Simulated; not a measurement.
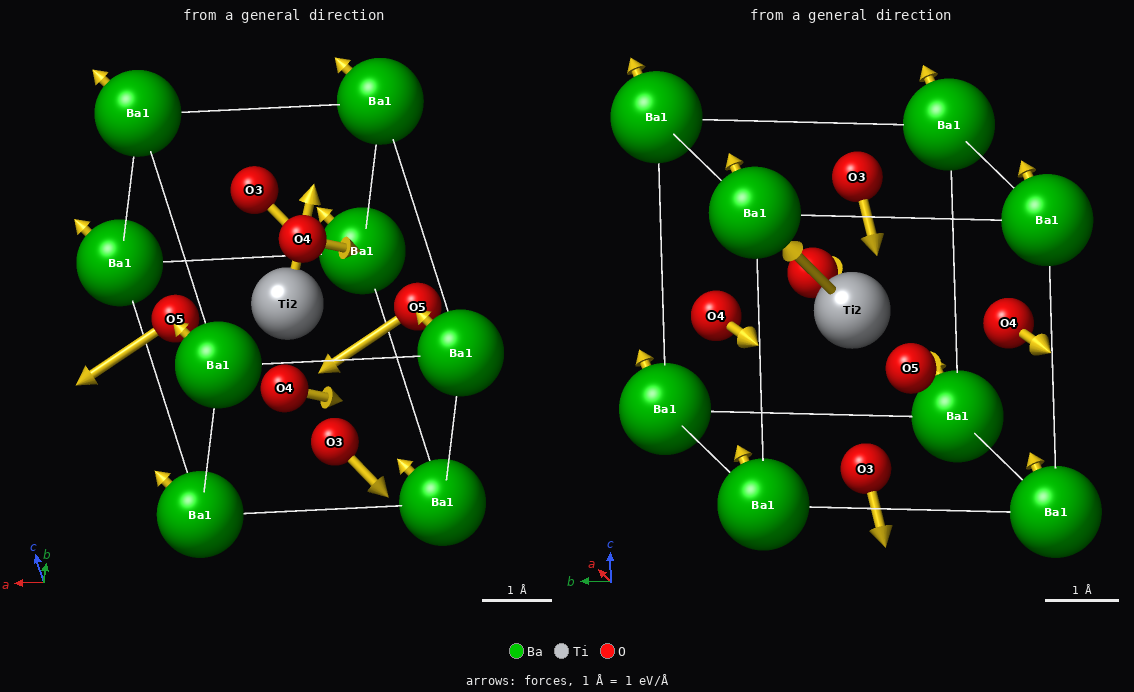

The crystal in a spheres-only representation, seen from two general directions. The edges of the simulation cell are marked. The arrows are the computed forces on the atoms.

System: BaTiO3. Theory: DFT r2SCAN, scalar-relativistic, plane waves, PAW. Numerical settings: plane waves to 500 eV, Brillouin-zone sampling on a 6×6×6 mesh, Gaussian smearing of 0.05 eV, no spin polarisation.

Is this an equilibrium geometry?

No. The atoms still feel forces of up to about 1.4 eV/Å, far above a usual threshold of 0.01 to 0.03 eV/Å.

Provenance: a structure as deposited in the Crystallography Open Database. The cell was then strained or its atoms displaced on purpose. It went into a calculation with the program.

The r2SCAN single point behind this (5 atoms in its input) needed 19 s on 2 threads of Arm Neoverse V2, with a peak memory of 0.54 GiB. The host was shared, so the time is rough. The program was a development build.
